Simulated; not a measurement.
## Run report: CaF$_{2}$, geometry relaxation (part 2 of 2)

The same run, continued: CaF$_{2}$ (R3m, 3 atoms in the cell); DFT PBE, scalar-relativistic, plane waves, PAW, no spin polarisation; cutoff 420 eV, 8×8×8 k-mesh, Gaussian smearing of 0.02 eV. The structure derives from an entry of the Crystallography Open Database. It belongs to a series of runs on one base structure; here: a random strain and shift of atoms, as far as a chosen symmetry allows, then relaxed.

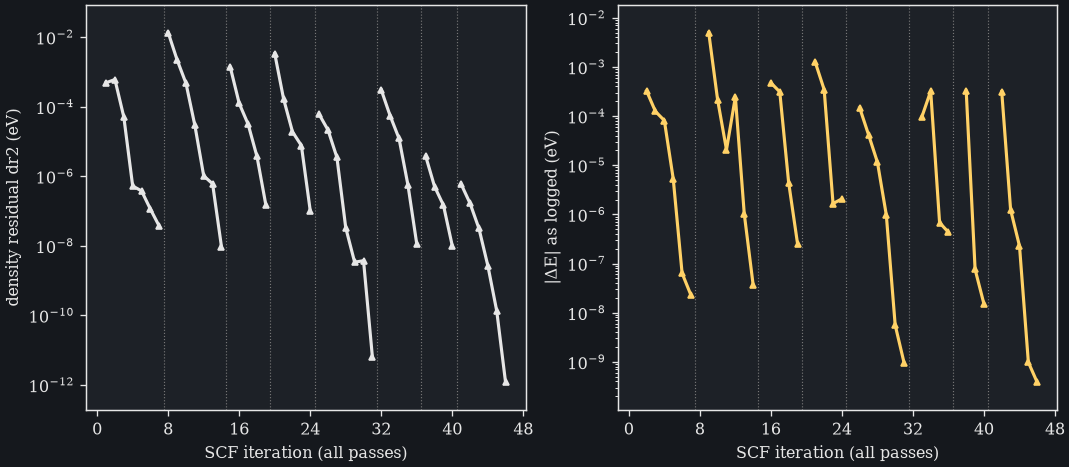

Convergence of the self-consistent field: density residual dr2 and size of the energy change against the SCF iteration. The dotted lines part the SCF passes of the relaxation: geometry steps, rejected trials and re-solves on a re-selected basis. The 8 passes take 4 to 7 iterations each, 46 in all.

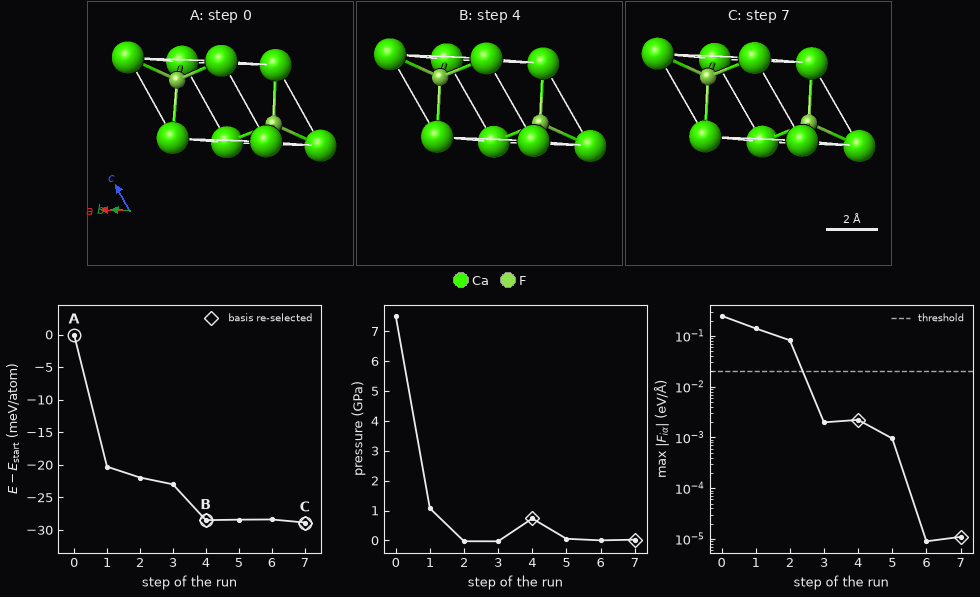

Frames of the relaxation (ball-and-stick view of the reduced cell, seen at an oblique angle) above the curves, on which the letters mark them (the first geometry is step 0 here and step 1 in the log).

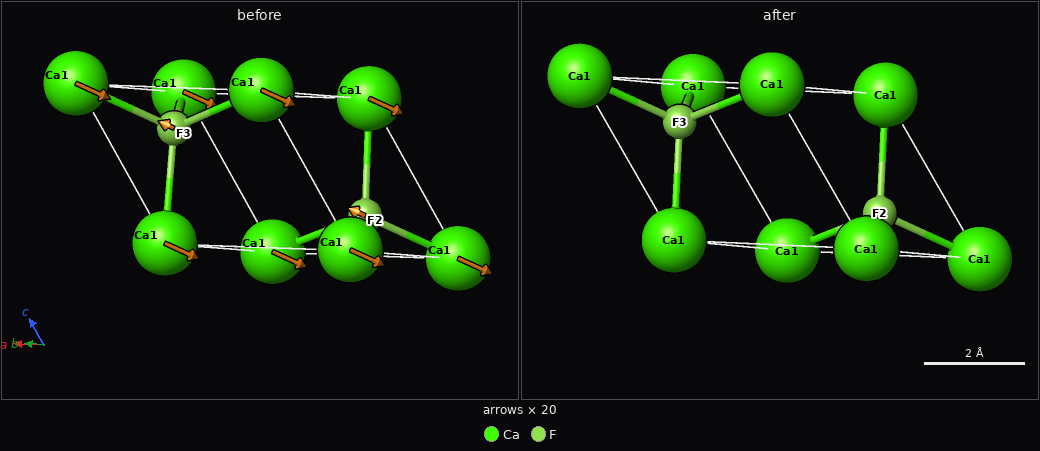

Before (left) and after (right) the relaxation, at one scale (ball-and-stick view of the reduced cell, seen at an oblique angle). The orange arrows give the displacements (without the part carried along by the change of the cell), magnified 20 times. Ca1 moves most relative to the cell: 0.043 Å. By element the largest moves are Ca 0.043 Å, F 0.022 Å. Cell: a = b = c 3.759 → 3.895 Å (+3.6 %), α 61.4° → 60.0°, β 61.4° → 60.0°, γ 61.4° → 60.0°. Volume +8.1 %. Among the contacts that change: Ca1–F2 2.216 → 2.385 Å, Ca1–F3 2.322 → 2.387 Å. The space group (tolerance 0.01 Å) goes from R3m (No. 160) to Fm-3m (No. 225). After 5 geometry steps the energy has fallen by 28.4 meV per atom. Largest force component: 0.25 eV/Å at the start, under 0.0001 eV/Å at the end. Pressure: 7.52 GPa at the start and 0.02 GPa at the end. The energy change given includes the shifts at the re-selections in mid-walk, which come without any move. A last SCF at the same geometry on a re-selected plane-wave basis shifts the energy by −0.5 meV per atom. (Atoms are counted from 1 in the order of the input.)

```
basis re-selected at this cell: Δ(F+E_penalty+E_count) = -1.399e-3 eV, ΔP = +0.023 GPa vs the last step (what re-selecting the basis moved, of the pressure what is left beyond the Pulay correction that the steps carried, after the strain that the cell walked since its last selection, with what the two solves' SCF thresholds leave and, on support functions, any second-order correction that the steps lacked; it is no measure of the basis error at this ecutwfc). This SCF's stress stands 6.62e-2 GPa from its target on what of the cell is left free (relax.cell.stress_tol is 1.00e-1 GPa) and its largest allowed force component is 1.09e-5 eV/Å (relax.f_tol is 2.00e-2 eV/Å): within both
SCF converged after 6 iterations
Free energy (F): -3439.810764 eV
Harris-Foulkes:  -3439.810764 eV  (|F-HF|=3.64e-12)
Internal energy: -3439.810764 eV  (E = F + TS)
E sigma→0 (E₀):  -3439.810764 eV
Fermi energy:    6.647385 eV
--- Per-component energies (eV) ---
  E_band       = -192.904526
  E_kinetic    = 693.078515
  E_local      = -1810.171553  (includes V_loc(G=0)·N_el)
  E_nonlocal   = 210.006548
  E_hartree    = 644.593256
  E_xc         = -298.821975
  E_vxc        = -378.292005  (∫ρ·V_xc dr)
  E_paw        = -1259.458539  (= ΣΔE_a)
  E_vpaw       = -196.716624  (= ΣTr[D̂ρ^β])
  E_aug_tail   = 0.004085  (compensation charges beyond the density's cutoff)
  E_ewald      = -1619.041101
  E_smearing   = -0.000000  (= −TS)
  E_closure    = -0.000000  (closes the sum)
  Σ components = -3439.810764   (vs F -3439.810764, Δ=0.00e0)
--- Forces (eV/Å), atoms counted from 1 ---
  atom   1  Ca    -0.00000835    -0.00000835     0.00000835
  atom   2  F      0.00001088     0.00001088    -0.00001088
  atom   3  F     -0.00000254    -0.00000254     0.00000254
  max |Σ_I F_I| component: 1.51e-8 eV/Å
--- Stress (GPa, compression-positive) ---
        0.024413       0.020910      -0.020910
        0.020910       0.024413      -0.020910
       -0.020910      -0.020910       0.024413
  P = ⅓ Tr σ = 0.0244 GPa (0.244 kbar)
--- Band table (eV; the first three rows and the last of 65) ---
  k-point 0: bands = ["-33.0871", "-16.7880", "-16.0598", "-14.0249", "-14.0249", "-14.0246", "1.0520", "1.0520", "1.0538", "2.8228", "2.8241", "2.8241", "10.2193", "12.1405", "12.1405", "14.0900"]
  k-point 1: bands = ["-33.0829", "-16.8262", "-16.0962", "-14.0303", "-14.0303", "-13.9590", "1.1194", "1.1194", "1.1734", "2.6485", "2.7557", "2.7557", "10.6134", "12.1704", "12.1704", "13.9529"]
  k-point 2: bands = ["-33.0728", "-16.8903", "-16.2155", "-14.0435", "-14.0435", "-13.7944", "1.2961", "1.2961", "1.4548", "2.2820", "2.5798", "2.5798", "11.5122", "12.2423", "12.2423", "13.7262"]
  k-point 64: bands = ["-33.0501", "-16.9278", "-16.5851", "-14.0987", "-13.9083", "-13.5505", "0.7177", "1.3936", "1.6111", "2.4606", "2.6468", "2.9828", "11.3724", "12.6290", "12.7516", "13.2396"]
--- Relaxed structure (6 steps of the walk, 6 accepted, 2 SCFs on fresh bases) ---
  F+E_penalty+E_count = -3439.81076384 eV   max|allowed force component| = 1.088e-5 eV/Å   (the final SCF, on the basis selected at the relaxed cell)
  cell:  # Å, volume = 41.8303 Å³
    - [-6.938893903907228e-18, 2.756212230547484, 2.756212230547484]
    - [2.756212230547484, -6.938893903907228e-18, 2.756212230547484]
    - [2.7541970046018056, 2.7541970046018056, 0.002015225945678857]
  atoms:
    - { symbol: Ca, position: [-2.6799582971650716e-7, -2.679958297165172e-7, 8.039874890158532e-7] }
    - { symbol: F, position: [0.25004027420512775, 0.25004027420512775, 0.24987917738461662] }
    - { symbol: F, position: [0.7499599937907021, 0.7499599937907021, 0.7501200186278946] }
```

## Trajectory as extended XYZ (Å, eV, eV/Å), 8 frames, from step=1 to step=8
```
3
Lattice="0.0000 2.7126 2.7126 2.7126 0.0000 2.7126 2.6579 2.6579 0.0546" Properties=species:S:1:pos:R:3:forces:R:3 step=1 energy=-3439.72422 pressure_GPa=7.52
Ca   -0.0236   -0.0236    0.0236    0.2498   0.2498  -0.2498
F     1.3548    1.3548    1.3578   -0.2334  -0.2334   0.2334
F     4.0393    4.0393    4.0984   -0.0164  -0.0164   0.0164
3
Lattice="0.0000 2.7585 2.7585 2.7585 0.0000 2.7585 2.7184 2.7184 0.0400" Properties=species:S:1:pos:R:3:forces:R:3 step=2 energy=-3439.78505 pressure_GPa=1.07
Ca   -0.0188   -0.0188    0.0188    0.1409   0.1409  -0.1409
F     1.3799    1.3799    1.3786   -0.1265  -0.1265   0.1265
F     4.1159    4.1159    4.1595   -0.0143  -0.0143   0.0143
3
Lattice="0.0000 2.7627 2.7627 2.7627 0.0000 2.7627 2.7330 2.7330 0.0297" Properties=species:S:1:pos:R:3:forces:R:3 step=3 energy=-3439.79004 pressure_GPa=-0.03
Ca   -0.0125   -0.0125    0.0125    0.0823   0.0823  -0.0823
F     1.3792    1.3792    1.3835   -0.0631  -0.0631   0.0631
F     4.1290    4.1290    4.1592   -0.0192  -0.0192   0.0192
3
Lattice="0.0000 2.7531 2.7531 2.7531 0.0000 2.7531 2.7410 2.7410 0.0121" Properties=species:S:1:pos:R:3:forces:R:3 step=4 energy=-3439.79318 pressure_GPa=-0.03
Ca   -0.0002   -0.0002    0.0002    0.0014   0.0014  -0.0014
F     1.3724    1.3724    1.3807   -0.0020  -0.0020   0.0020
F     4.1219    4.1219    4.1374    0.0006   0.0006  -0.0006
3
Lattice="0.0000 2.7531 2.7531 2.7531 0.0000 2.7531 2.7410 2.7410 0.0121" Properties=species:S:1:pos:R:3:forces:R:3 step=5 energy=-3439.80968 pressure_GPa=0.73
Ca   -0.0002   -0.0002    0.0002    0.0015   0.0015  -0.0015
F     1.3724    1.3724    1.3807   -0.0022  -0.0022   0.0022
F     4.1219    4.1219    4.1374    0.0007   0.0007  -0.0007
3
Lattice="0.0000 2.7565 2.7565 2.7565 0.0000 2.7565 2.7527 2.7527 0.0037" Properties=species:S:1:pos:R:3:forces:R:3 step=6 energy=-3439.80946 pressure_GPa=0.05
Ca    0.0002    0.0002   -0.0002   -0.0010  -0.0010   0.0010
F     1.3769    1.3769    1.3796    0.0000   0.0000   0.0000
F     4.1322    4.1322    4.1373    0.0009   0.0009  -0.0009
3
Lattice="0.0000 2.7562 2.7562 2.7562 0.0000 2.7562 2.7542 2.7542 0.0020" Properties=species:S:1:pos:R:3:forces:R:3 step=7 energy=-3439.80937 pressure_GPa=0.00
Ca    0.0000    0.0000    0.0000    0.0000   0.0000   0.0000
F     1.3774    1.3774    1.3788    0.0000   0.0000   0.0000
F     4.1330    4.1330    4.1356    0.0000   0.0000   0.0000
3
Lattice="0.0000 2.7562 2.7562 2.7562 0.0000 2.7562 2.7542 2.7542 0.0020" Properties=species:S:1:pos:R:3:forces:R:3 step=8 energy=-3439.81076 pressure_GPa=0.02
Ca    0.0000    0.0000    0.0000    0.0000   0.0000   0.0000
F     1.3774    1.3774    1.3788    0.0000   0.0000   0.0000
F     4.1330    4.1330    4.1356    0.0000   0.0000   0.0000
```

The run was set up as follows.

## Input file
```yaml
crystal:
  lattice:
    - [0.0, 2.71256825, 2.71256825]
    - [2.71256825, 0.0, 2.71256825]
    - [2.65794325, 2.65794325, 0.054625]
  atoms:
    - { symbol: Ca, position: [0.0044834798, 0.0044834798, -0.0134504393] }
    - { symbol: F, position: [0.2476890607, 0.2476890607, 0.2569328178] }
    - { symbol: F, position: [0.7478274595, 0.7478274595, 0.7565176215] }
basis:
  ecutwfc: 420
kpoints:
  mp_grid: { grid: [8, 8, 8] }
hamiltonian:
  xc: pbe
scf:
  occupations: { method: gaussian, width: 0.02 }
output:
  forces: true
  stress: true
  eigenvalues: true
relax:
  adjacent_minimum: "off"
  f_tol: 0.02
  max_steps: 40
  cell: { stress_tol: 0.1 }
```

Launch command:
```bash
dft run input.yaml --threads 1 --pin off --max-ram 1331MiB --backend cpu --events-out ev --progress --plain --runs-dir out
```

## Summary

```csv
quantity,value
outcome,converged
space group (tolerance 0.01 Å),R3m (160) → Fm-3m (225)
electrons treated,24
free energy,−3439.8108 eV
Fermi energy,6.647 eV
gap on the k-point mesh,7.14 eV
pressure,0.02 GPa
final volume,41.83 Å³
largest force (length of the vector) at the end,under 0.001 eV/Å
final cell,"a = 3.898 Å, b = 3.898 Å, c = 3.895 Å, α = 59.98°, β = 59.98°, γ = 60.00°"
hardware,"1 thread of Intel Xeon @ 2.90GHz (Ice Lake), 64 GiB of memory available, shared host"
wall time,29 s
peak memory,0.39 GiB
```
